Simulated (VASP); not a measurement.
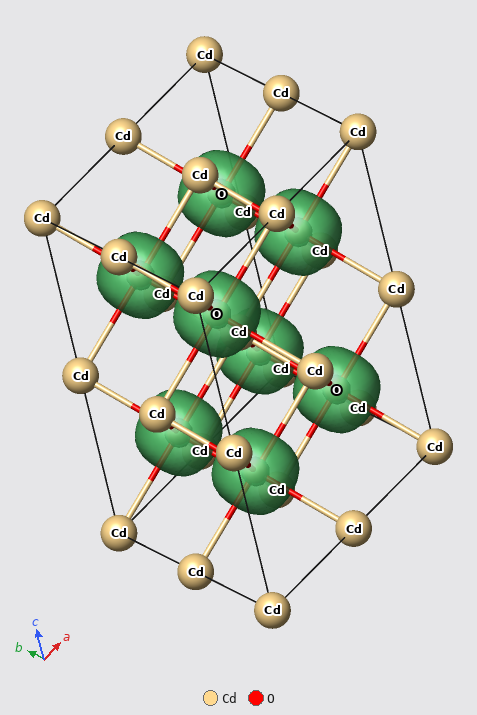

Figure. CdO. Isosurface of the ELF at 0.65 (green), seen slightly off an axis. Core shells and regions of very low density are left out. Sticks mark near contacts.

Space group Fm-3m; computed pressure about 8 GPa in this cell.

All numbers below come from Kohn-Sham DFT of a periodic cell, PBE, VASP PAW PBE potentials, recommended (VASP).

In a PAW calculation such maps are meaningful between the atoms, not at the nuclei.

Question: What do the ELF domains correspond to?

Answer: The surface consists of eight regions wrapped around O (the valence shell of each), counted in one cell of 16 atoms. Any copies at cell faces, edges or corners count once.

Values along the shortest contacts:
Cd–O (2.35 Å): the ELF is about 0.10 at the midpoint; no shared electron pair shows on this line.

Time and hardware: the PBE single point behind this (16 atoms in its input) needed 5.3 min on one MPI rank of AMD EPYC 9R45 (Zen 5). The command was `mpirun -np 1 vasp_std > vasp.out`. The host was shared with other jobs.
